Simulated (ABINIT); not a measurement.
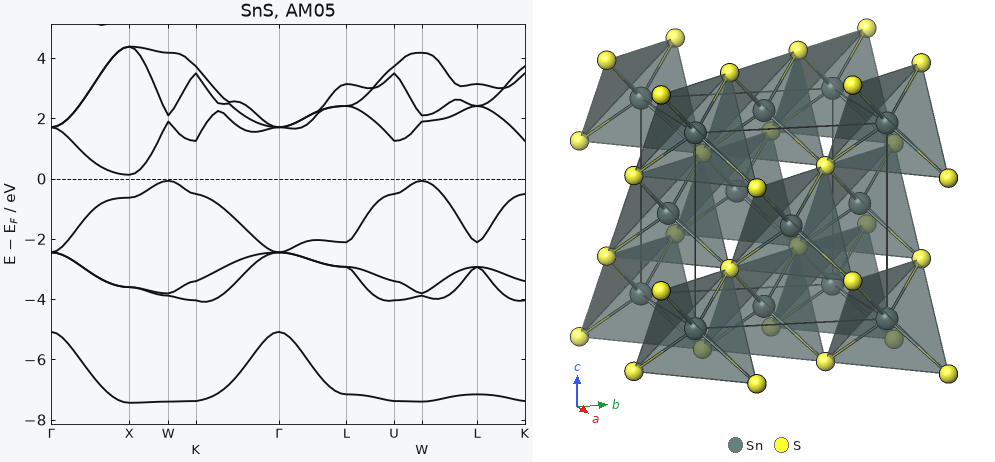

Band structure, beside the structure. Energies are counted from the Fermi level. The path runs straight from each named point to the next.

Structure: zincblende SnS, space group F-43m (No. 216), 2 atoms in the primitive cell; cubic a = 6.530 Å.

Method: AM05, JTH PAW PBE v2.0, no spin polarisation, no spin-orbit coupling, 7×7×7 k mesh, 707 eV cutoff, Fermi-Dirac smearing of 0.05 eV (ABINIT).

**Is there a gap? Give its size, its kind and where the band edges lie.**

A semiconductor. The gap along this path is 0.20 eV and indirect, from the valence-band top at W to the conduction-band bottom at X; the smallest direct gap is 0.76 eV, at X.

**How many bands meet at the valence-band top?**

The top valence level at W is a single band, not degenerate (spin aside).

**How much do the top valence band and the lowest conduction band disperse along the path?**

The top valence band spans 2.4 eV and the lowest conduction band 2.3 eV.

The PAW data sets were made with another functional. Spin-orbit coupling is left out, which matters for Sn. LDA, GGA and most meta-GGA functionals understate gaps. The usual form of SnS is layered orthorhombic.

The AM05 band structure behind this (2 atoms in its input) took 2.8 min (wall time) on one thread of Arm Neoverse V1. Launch command: `abinit run.abi > log 2>&1`. The host was shared with other jobs, which can slow a run.
